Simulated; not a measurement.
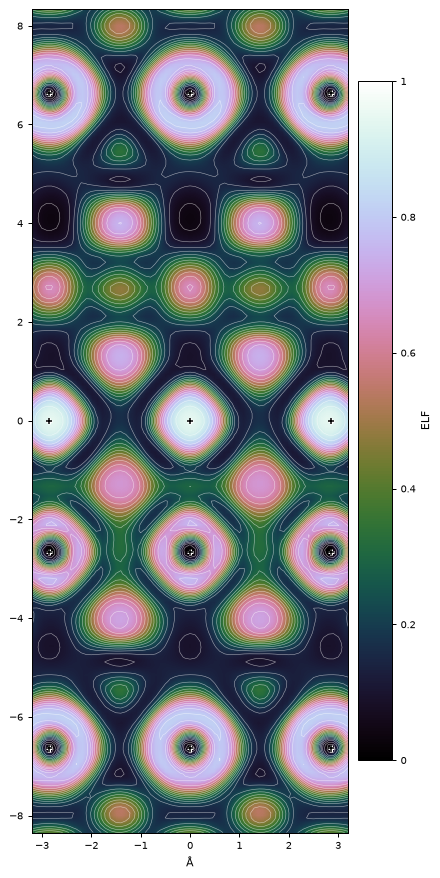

The ELF on a plane through atoms (crosses mark nuclei in the plane).

Theory: DFT, PBE, PAW with the program's default frozen-core files, scalar-relativistic.

Candidates:
A. CrWN2, a = 2.86 Å, b = 2.86 Å, c = 15.99 Å, α = 90.00°, β = 90.00°, γ = 120.00°. Space group R3m; a cell that goes back to a database of computed crystals (as listed there, or changed since), not necessarily the ambient phase; spin-polarised.
B. MnNi3, a = 3.34 Å, b = 3.34 Å, c = 3.34 Å, α = 90.00°, β = 90.00°, γ = 90.00°. Space group Pm-3m; computed pressure about 48 GPa in this cell; computed without spin polarisation.
C. CoSi2, a = 5.36 Å, b = 5.36 Å, c = 5.36 Å, α = 90.00°, β = 90.00°, γ = 90.00°. Space group Fm-3m; computed without spin polarisation.

Question: Which system is this?

Answer: Candidate A: CrWN2 on the (100) plane of the conventional cell, which holds Cr, W and N. Cr–W (2.66 Å): the ELF is about 0.30 at the midpoint. W–W (2.86 Å): the ELF is about 0.30 at the midpoint.

Run times: 3 timed runs behind this (inputs of 3 to 4 atoms) needed 0.89 s to 3.7 min of wall time each, on 2 threads of Arm Neoverse V1 or Intel Xeon 6975P-C (Granite Rapids). The hosts were shared with other jobs. The program was a development build.
